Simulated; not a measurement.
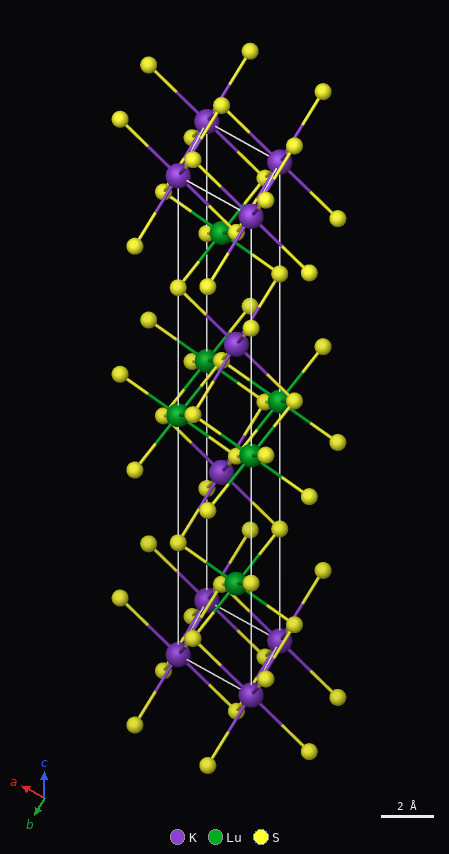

The crystal in a ball-and-stick representation, seen from a general direction. Lines trace the edges of the conventional unit cell. Some neighbours outside the box are added.

The composition is KLuS$_{2}$.

Question: Structure type?

Answer: Α-NaFeO₂ type.

Question: What are the neighbours of Lu?

Answer: Each Lu has six S in an octahedral arrangement at about 2.7 Å.

Question: What is the topology of the bonding, in broad terms?

Answer: With all bonds counted the structure is a three-dimensional framework. Leaving out the bonds to K, what remains is LuS2 layers parallel to (001).

The initial geometry was a measured structure from the Crystallography Open Database. The cell was then strained or its atoms displaced on purpose. A calculation with the program used it as input.

At this level of theory the run's own cell isn't at rest (stretched, at -6 GPa), so its distances can differ from those at equilibrium, the more so the softer the solid.

Timing: the run behind this (4 atoms in its input) needed 12 s of wall time on one thread of AMD EPYC 7R43 (Zen 3), with a peak memory of 0.55 GiB. The host was shared, and the program was a development build.
